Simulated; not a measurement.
# FeGe2 (I4/mcm): relaxation of cell and atoms with PBEsol

Aim: the relaxation of cell and atoms of FeGe2 with PBEsol.

All numbers are computed with an electronic-structure code; they aren't measurements. Logs are shortened: lines on timing, memory, paths and dates and some standing lists are left out, and cuts for length are marked.

## (1) The structure

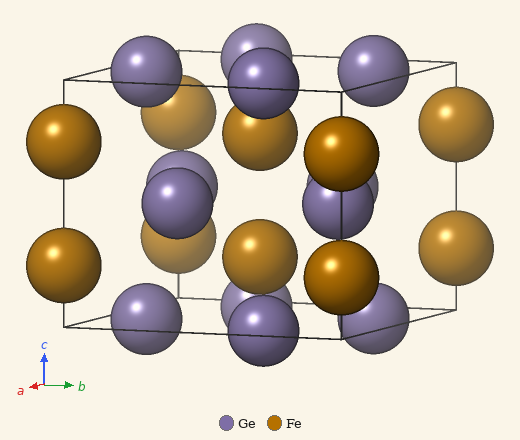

The structure, seen slightly off an axis (germanium purple, iron orange).

The cell is a database's computed one.

## (2) Relaxation of cell and atoms, PBEsol, collinear spin, ferromagnetic start

input.yaml reads:

```yaml
crystal:
  lattice:
    - [-2.9595565636, 2.9595565636, 2.45140301]
    - [2.9595565636, -2.9595565636, 2.45140301]
    - [2.9595565636, 2.9595565636, -2.45140301]
  atoms:
    - { symbol: Ge, position: [0.84510739, 0.34510739, 0.19021478] }
    - { symbol: Ge, position: [0.65489261, 0.84510739, 0.5] }
    - { symbol: Ge, position: [0.34510739, 0.15489261, 0.5] }
    - { symbol: Ge, position: [0.15489261, 0.65489261, 0.80978522] }
    - { symbol: Fe, position: [0.25, 0.25, 0.0], spin: 3.0 }
    - { symbol: Fe, position: [0.75, 0.75, 0.0], spin: 3.0 }
hamiltonian:
  xc: pbesol
  pseudopotentials: { kind: paw }
magnetization:
  spin_polarized: true
kpoints:
  mp_grid: { grid: [7, 7, 7] }
scf:
  occupations: { method: fermi_dirac, width: 0.05 }
output:
  forces: true
  stress: true
  eigenvalues: true
  write_density: true
  write_potential: true
  elf: true
  volumetric_format: npy
relax:
  f_tol: 0.01
  max_steps: 40
  cell: { stress_tol: 0.05 }
```

Potentials or basis: built-in PAW.

The run is started by

```sh
$ dft run input.yaml --threads 2 --pin off --max-ram 5632MiB --backend cpu --events-out ev --progress --plain --runs-dir out
```

Standard output:

```text
Warning: RAYON_NUM_THREADS=2 ignored (pool sized by the plan → 2); use --threads N
Engine: dft, x86_64-unknown-linux-gnu
Pseudopotentials: kind: paw
Pseudopotential: Ge, paw, valence charge 14, recommended cutoff 420 eV (normal), Ge.paw
Pseudopotential: Fe, paw, valence charge 16, recommended cutoff 420 eV (normal), Fe.paw
Functional definition: PBEsol
  exchange = pbesol_x
  correlation = pbesol_c
Crystal: 6 atoms, lattice volume = 85.887 Å³
Basis set: ecut = 420 eV, 1657 PW (Γ), exchange–correlation on 72×72×72 points (8 copies of the dense FFT grid, shifted against one another)
Bands: 57, of which v1, the nominal top of the filled ones, is band 44 counted from 1 (43 counted from 0)
Symmetry: 16 space group operations
Space group: I4/mcm (ITA 140), of the structure as read, at distance tolerance 4.4e-5 Å
Magnetic group: BNS 140.541 (UNI 1201), of the structure as read, at distance tolerance 4.4e-5 Å
k-points: 40 of 343
Non-local potential: Ge, projectors of the file, l = 0: 2, l = 1: 2, l = 2: 3, l = 3: 1
Non-local potential: Fe, projectors of the file, l = 0: 3, l = 1: 2, l = 2: 3, l = 3: 1
PAW form: soft (Blöchl's): semilocal exchange-correlation on the pseudo side does not see the compensation charge
PAW frozen core: Ge, regenerated for the run's functional, and the local potential with it (the file was generated under x = pbe(κ = 0.804, μ = 0.2195149727645171), c = pbe(β = 0.06672455060314922))
PAW frozen core: Fe, regenerated for the run's functional, and the local potential with it (the file was generated under x = pbe(κ = 0.804, μ = 0.2195149727645171), c = pbe(β = 0.06672455060314922))
PAW one-centre angular grid: Ge, 590 points (default); XC on 64 Gauss nodes
PAW one-centre angular grid: Fe, 590 points (default); XC on 64 Gauss nodes
Initial density: superposition of atomic densities (chi_scale 0.1, normalization cell)
Starting moments: Σ|m| = 6 μB on 2 of 6 sites
Initial wavefunctions: pseudopotential atomic-orbital guess
Functional: x = pbesol(κ = 0.804, μ = 0.12345679012345678), c = pbesol(β = 0.046)
iter 1 solved again at ethr=1.95e-3 eV; its pass at ethr=3.10e-3 eV (dr2=1.71e0 eV) is discarded
SCF iter   1: F=—  HF=-25910.390946 eV  |F-HF|=—  |Δ(HF+E_count)|=         —  Δρ=3.92e-2 (↑3.92e-2 ↓2.64e-2)  dr2=1.73e0  dr2_m=3.26e-1  M=4.322 μB ∫|m|=5.406 μB  β_m=0.30  ethr=1.95e-3  ⟨swp⟩=1.4  Hψ=19770  notcnv=0
Mixer restart at iter 1: flushing history
preconditioner: auto → Kerker (q_TF=auto, 2.739 Å⁻¹)  [metal: Δε(μ)=0.018 eV  Ē_g=19.431 eV  σ=0.050 eV  W_gap=0.09  n_scr=34 (ndim 8)  ℏωp=34.0 eV  f_vac=0.000  D(μ)=3.35/eV (n_scr^D=18)]
spin=Collinear: Kerker preconditioning applied to the charge; magnetization (m = ρ↑ − ρ↓) channel mixes plain (no charge-response kernel on spin).
SCF iter   2: F=—  HF=-25910.335170 eV  |F-HF|=—  |Δ(HF+E_count)|=   5.58e-2  Δρ=2.60e-2 (↑2.05e-2 ↓2.60e-2)  dr2=1.20e0  dr2_m=2.70e-1  M=4.101 μB ∫|m|=5.217 μB  β_m=0.48  ethr=1.95e-3  ⟨swp⟩=2.0  Hψ=5673  notcnv=0
SCF iter   3: F=—  HF=-25911.437364 eV  |F-HF|=—  |Δ(HF+E_count)|=    1.10e0  Δρ=2.86e-2 (↑1.54e-2 ↓2.86e-2)  dr2=1.31e0  dr2_m=2.89e-1  M=3.797 μB ∫|m|=4.891 μB  β_m=0.45  ethr=1.37e-3  ⟨swp⟩=2.0  Hψ=5869  notcnv=0  defer=191
SCF iter   4: F=—  HF=-25912.315178 eV  |F-HF|=—  |Δ(HF+E_count)|=   8.78e-1  Δρ=2.13e-2 (↑1.37e-2 ↓2.13e-2)  dr2=6.28e-1  dr2_m=2.01e-1  M=3.346 μB ∫|m|=4.368 μB  β_m=0.28  ethr=1.37e-3  ⟨swp⟩=2.2  Hψ=6115  notcnv=0  defer=266
SCF iter   5: F=—  HF=-25912.494149 eV  |F-HF|=—  |Δ(HF+E_count)|=   1.79e-1  Δρ=1.89e-2 (↑1.89e-2 ↓7.30e-3)  dr2=2.34e-1  dr2_m=7.80e-2  M=3.103 μB ∫|m|=4.002 μB  β_m=0.73  ethr=7.14e-4  ⟨swp⟩=2.2  Hψ=6327  notcnv=0  defer=253
SCF iter   6: F=—  HF=-25912.550212 eV  |F-HF|=—  |Δ(HF+E_count)|=         —  Δρ=1.66e-2 (↑1.66e-2 ↓4.21e-3)  dr2=2.74e-1  dr2_m=5.07e-2  M=2.427 μB ∫|m|=3.046 μB  β_m=0.73  ethr=2.66e-4  ⟨swp⟩=2.8  Hψ=7201  notcnv=0  defer=253
Mixer restart at iter 6: flushing history
SCF iter   7: F=—  HF=-25912.606449 eV  |F-HF|=—  |Δ(HF+E_count)|=   5.62e-2  Δρ=6.57e-3 (↑5.34e-3 ↓6.57e-3)  dr2=5.10e-2  dr2_m=1.02e-3  M=2.452 μB ∫|m|=3.072 μB  β_m=0.64  ethr=2.66e-4  ⟨swp⟩=3.0  Hψ=9881  notcnv=0  defer=228
SCF iter   8: F=—  HF=-25912.576307 eV  |F-HF|=—  |Δ(HF+E_count)|=   3.01e-2  Δρ=4.80e-3 (↑4.80e-3 ↓1.24e-3)  dr2=3.73e-2  dr2_m=3.82e-3  M=2.426 μB ∫|m|=3.027 μB  β_m=0.67  ethr=5.79e-5  ⟨swp⟩=2.2  Hψ=9042  notcnv=0  defer=224
SCF iter   9: F=—  HF=-25912.572542 eV  |F-HF|=—  |Δ(HF+E_count)|=   3.77e-3  Δρ=1.54e-3 (↑1.54e-3 ↓1.35e-3)  dr2=1.41e-3  dr2_m=1.48e-3  M=2.414 μB ∫|m|=3.010 μB  β_m=0.67  ethr=4.24e-5  ⟨swp⟩=2.0  Hψ=6093  notcnv=0  defer=218
SCF iter  10: F=—  HF=-25912.572123 eV  |F-HF|=—  |Δ(HF+E_count)|=   4.19e-4  Δρ=1.46e-3 (↑2.38e-4 ↓1.46e-3)  dr2=1.40e-3  dr2_m=4.11e-4  M=2.402 μB ∫|m|=2.993 μB  β_m=0.84  ethr=1.60e-6  ⟨swp⟩=2.0  Hψ=7744  notcnv=0  defer=218
SCF iter  11: F=—  HF=-25912.572618 eV  |F-HF|=—  |Δ(HF+E_count)|=   4.95e-4  Δρ=8.27e-4 (↑3.44e-4 ↓8.27e-4)  dr2=1.00e-3  dr2_m=5.83e-5  M=2.395 μB ∫|m|=2.981 μB  β_m=0.76  ethr=1.59e-6  ⟨swp⟩=2.0  Hψ=6847  notcnv=0  defer=218
[... 77 lines left out ...]
Absolute magnetization: 2.6429 μB (∫|ρ↑−ρ↓|, with the PAW one-centre terms)
Spin contamination: 0.0826 ħ² per cell (⟨S²⟩ above its minimum at these occupations)
Per-site moments (μB) at R_I (Å): [(-0.03352796843326043, 1.034996876347152), (-0.03352796843326024, 1.034996876347152), (-0.033527968433260294, 1.034996876347152), (-0.03352796843326059, 1.0349968763471518), (1.16919751202431, 1.006318614771598), (1.1691975120243097, 1.006318614771598)]
Free energy (F): -25912.645583 eV
Harris-Foulkes:  -25912.645583 eV  (|F-HF|=3.64e-12)
Internal energy: -25912.621279 eV  (E = F + TS)
E sigma→0 (E₀):  -25912.633431 eV
Entropy (-TS):   -0.024303 eV (-4.051 meV/atom)
Fermi energy:    15.779120 eV
--- Per-component energies (eV) ---
  E_band       = -715.127035
  E_kinetic    = 1163.969261
  E_local      = -12479.372696  (includes V_loc(G=0)·N_el)
  E_nonlocal   = 2115.249571
  E_hartree    = 5450.002593
  E_xc         = -541.268487
  E_vxc        = -571.277734  (∫ρ·V_xc dr)
  E_paw        = -10583.975448  (= ΣΔE_a)
  E_vpaw       = -1843.703653  (= ΣTr[D̂ρ^β])
  E_aug_tail   = 0.003035  (compensation charges beyond the density's cutoff)
  E_ewald      = -11041.259257
  E_core_change = 4.030148  (= ΣΔE_core)
  E_smearing   = -0.024303  (= −TS)
  E_closure    = -0.000000  (closes the sum)
  Σ components = -25912.645583   (vs F -25912.645583, Δ=0.00e0)
--- Forces (eV/Å), atoms counted from 1 ---
  atom   1  Ge    -0.00002924    -0.00002924     0.00000000
  atom   2  Ge    -0.00002924     0.00002924     0.00000000
  atom   3  Ge     0.00002924    -0.00002924     0.00000000
  atom   4  Ge     0.00002924     0.00002924    -0.00000000
  atom   5  Fe     0.00000000     0.00000000     0.00000000
  atom   6  Fe     0.00000000     0.00000000     0.00000000
  max |Σ_I F_I| component: 5.90e-17 eV/Å
--- Stress (GPa, compression-positive) ---
       -0.003292       0.000000      -0.000000
        0.000000      -0.003292       0.000000
        0.000000      -0.000000      -0.002555
  P = ⅓ Tr σ = -0.0030 GPa (-0.030 kbar)
--- Band table (eV; the first three rows and the last of 80) ---
  k-point 0 ↑: bands = ["-71.5226", "-71.4830", "-38.1246", "-37.8071", "-37.6226", "-37.6226", "-37.5875", "-37.5875", "-8.9444", "-8.9263", "-8.9209", "-8.9114", "-8.8950", "-8.8950", "-8.8831", "-8.8831", "-8.8648", "-8.8451", "-8.8329", "-8.8329", "-8.8256", "-8.8138", "-8.8080", "-8.8024", "-8.8024", "-8.7667", "-8.7667", "-8.7620", "1.8965", "8.2567", "9.2060", "9.2060", "11.4185", "11.4185", "11.6721", "11.7069", "12.2967", "13.0425", "13.1792", "13.1792", "13.6250", "13.6636", "14.3212", "14.5439", "14.7728", "14.7728", "16.1175", "16.1175", "16.3357", "16.4672", "20.2585", "21.2982", "21.2982", "21.5187", "23.1749", "24.3197", "27.5087"]
  k-point 1 ↑: bands = ["-71.5226", "-71.4830", "-38.1246", "-37.8072", "-37.6228", "-37.6226", "-37.5875", "-37.5874", "-8.9489", "-8.9324", "-8.9313", "-8.9078", "-8.8937", "-8.8915", "-8.8836", "-8.8760", "-8.8571", "-8.8422", "-8.8386", "-8.8380", "-8.8166", "-8.8125", "-8.8104", "-8.8054", "-8.8011", "-8.7757", "-8.7649", "-8.7537", "2.0770", "7.7394", "8.7845", "9.2755", "10.8419", "11.4563", "11.9432", "12.1531", "12.4202", "12.5534", "13.1166", "13.2073", "13.4451", "14.1012", "14.3641", "14.7521", "14.7638", "15.3085", "16.0909", "16.7329", "16.7561", "16.8192", "19.6985", "20.3160", "20.4301", "23.0978", "24.1464", "24.3200", "26.1696"]
  k-point 2 ↑: bands = ["-71.5226", "-71.4830", "-38.1247", "-37.8072", "-37.6233", "-37.6226", "-37.5875", "-37.5873", "-8.9605", "-8.9470", "-8.9354", "-8.8980", "-8.8933", "-8.8846", "-8.8846", "-8.8667", "-8.8559", "-8.8504", "-8.8443", "-8.8278", "-8.8194", "-8.8120", "-8.8055", "-8.8025", "-8.7989", "-8.7828", "-8.7595", "-8.7499", "2.6088", "6.3653", "8.3089", "9.4550", "11.0382", "11.4673", "11.5442", "11.8287", "12.4651", "12.6029", "13.0992", "13.3370", "13.7296", "14.0723", "14.3621", "14.7072", "14.7688", "16.3957", "16.4748", "17.3917", "17.9156", "18.0429", "18.9925", "19.8875", "21.0548", "22.6614", "23.2754", "23.4614", "27.0860"]
  k-point 39 ↓: bands = ["-70.1880", "-70.1470", "-36.6194", "-36.4284", "-36.4284", "-36.3903", "-36.3903", "-36.2811", "-8.9745", "-8.9738", "-8.9700", "-8.9251", "-8.8856", "-8.8826", "-8.8708", "-8.8702", "-8.8608", "-8.8599", "-8.8590", "-8.8256", "-8.8214", "-8.8146", "-8.8045", "-8.8041", "-8.8014", "-8.7951", "-8.7683", "-8.7680", "4.8500", "5.9901", "6.4470", "7.4149", "9.1750", "9.2018", "12.1631", "12.3836", "13.4821", "13.6439", "14.3266", "15.0628", "15.1310", "16.0386", "16.1750", "16.1792", "16.6361", "16.9501", "18.0673", "18.7043", "19.7312", "20.0186", "20.2905", "21.2649", "21.7571", "22.5490", "23.3257", "25.4404", "25.6647"]
--- Relaxed structure (4 steps of the walk, 4 accepted, 1 SCFs on fresh bases) ---
  F+E_penalty+E_count = -25912.64558256 eV   max|allowed force component| = 2.924e-5 eV/Å   (the final SCF, on the basis selected at the relaxed cell)
  cell:  # Å, volume = 82.3154 Å³
    - [-2.9043889030054397, 2.9043889030054397, 2.439560278234177]
    - [2.9043889030054397, -2.9043889030054397, 2.439560278234177]
    - [2.9043889030054397, 2.9043889030054397, -2.439560278234177]
  atoms:
    - { symbol: Ge, position: [0.8434950795939606, 0.34349507959396075, 0.18699015918792145] }
    - { symbol: Ge, position: [0.6565049204060392, 0.8434950795939608, 0.5] }
    - { symbol: Ge, position: [0.34349507959396075, 0.15650492040603925, 0.5] }
    - { symbol: Ge, position: [0.15650492040603925, 0.6565049204060392, 0.8130098408120785] }
    - { symbol: Fe, position: [0.25, 0.25, -1.2020511526026437e-20] }
    - { symbol: Fe, position: [0.7500000000000001, 0.7500000000000001, -1.2020511526026513e-20] }
```

It took 1.8 min on 2 threads of Intel Xeon Platinum 8259CL at 2.50GHz (Skylake/Cascade Lake), shared host; peak memory 0.68 GiB.

Results:

- Free energy: -25912.6456 eV
- Relaxed volume: 13.72 Å³/atom
- Relaxed cell: a = 4.777 Å, b = 4.777 Å, c = 4.777 Å, α = 105.12°, β = 105.12°, γ = 118.58°
- Space group after relaxing: I4/mcm (No. 140)
- Energy gained by relaxing: 12.2 meV/atom
- Ionic steps: 5
- Pressure after relaxing: 0.0 GPa
- Band gap on the k mesh: none (metal or under the smearing width)
- Net moment: 2.14 μB per cell
- Absolute moment: 2.64 μB per cell
- Site moments: Ge -0.03; Fe +1.17 μB

Step by step:
| step | energy change (eV) | largest force (eV/Å) | volume (Å³) |
| --- | --- | --- | --- |
| 1 | 0.0000 | 0.1534 | 85.89 |
| 2 | -0.0715 | 0.0650 | 82.88 |
| 3 | -0.0744 | 0.0000 | 82.25 |
| 4 | -0.0744 | 0.0001 | 82.32 |
| 5 | -0.0733 | 0.0000 | 82.32 |

Final structure:
```
CELL_PARAMETERS angstrom
-2.90439 2.90439 2.43956
2.90439 -2.90439 2.43956
2.90439 2.90439 -2.43956
ATOMIC_POSITIONS crystal
Ge 0.84350 0.34350 0.18699
Ge 0.65650 0.84350 0.50000
Ge 0.34350 0.15650 0.50000
Ge 0.15650 0.65650 0.81301
Fe 0.25000 0.25000 0.00000
Fe 0.75000 0.75000 0.00000
```

Levels at points of the mesh, in eV from the Fermi level:
Spin up:
```
           k point  band 41  band 42  band 43  band 44  band 45  band 46  band 47  band 48  band 49  band 50
(0.00, 0.00, 0.00)    -2.15    -2.12    -1.46    -1.24    -1.01    -1.01     0.34     0.34     0.56     0.69
```
Spin down:
| k point | band 41 | band 42 | band 43 | band 44 | band 45 | band 46 |
| --- | --- | --- | --- | --- | --- | --- |
| (0.00, 0.00, 0.00) | -2.08 | -1.78 | -0.57 | -0.51 | 0.53 | 0.53 |

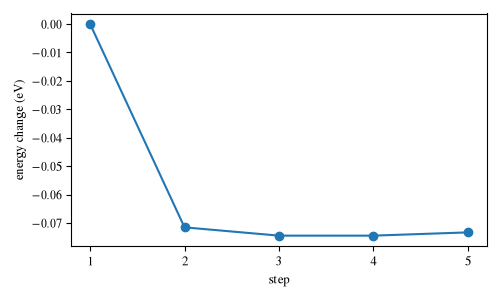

Energy along the run.

The maps below are laid out on the conventional cell.

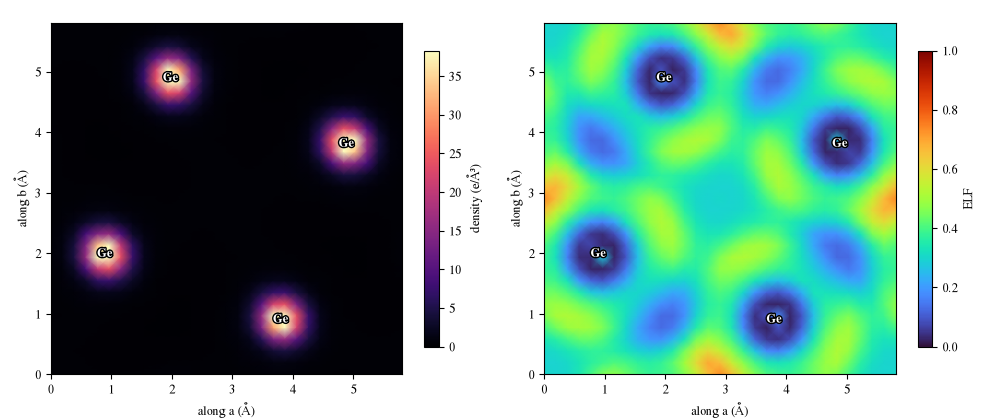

Density (left) and ELF (right) in the ab plane at z = 0.000 (fractional), which holds Ge. Only atoms in the plane are labelled; the density scale stops at 38.31 e/Å³. Both are smooth PAW fields of the valence electrons: close to the nuclei they are not physical.

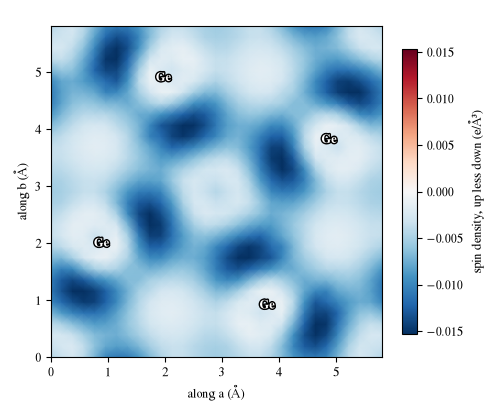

Spin density in the ab plane at z = 0.000 (fractional), which holds Ge.

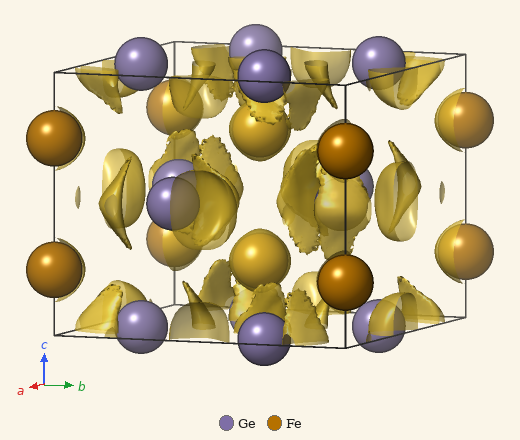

Surface of ELF = 0.46, just under the lower of the main maxima, in one cell; it is cut at the cell's faces.

ELF peaks at 0.73 on the Ge–Ge line, 1.3 Å from Ge; 0.52 beside Ge, off the lines to its neighbours, 1.2 Å from Ge; 0.47 on the Ge–Fe line, 1.2 Å from Ge.

Caveat: the plane-wave basis is chosen anew once the cell has moved, so the energies of steps on either side of that aren't comparable. Zero-point motion and thermal expansion aren't in these numbers.

## (3) For comparison

An earlier run on the cell as given: functional PBEsol; potentials or basis built-in PAW; cutoff 420 eV (not typed: the program's choice for these potentials); k mesh 7 × 7 × 7; occupations fermi-dirac, width 0.05 eV; collinear spin, ferromagnetic start; starting moments [0.0, 0.0, 0.0, 0.0, 3.0, 3.0] μB.

* Pressure: -5.4 GPa
* Largest force: 0.153 eV/Å
* Band gap on the k mesh: none (metal or under the smearing width)
* Net moment: 2.39 μB per cell
* Absolute moment: 2.98 μB per cell
* Site moments: Ge -0.04; Fe +1.32 μB
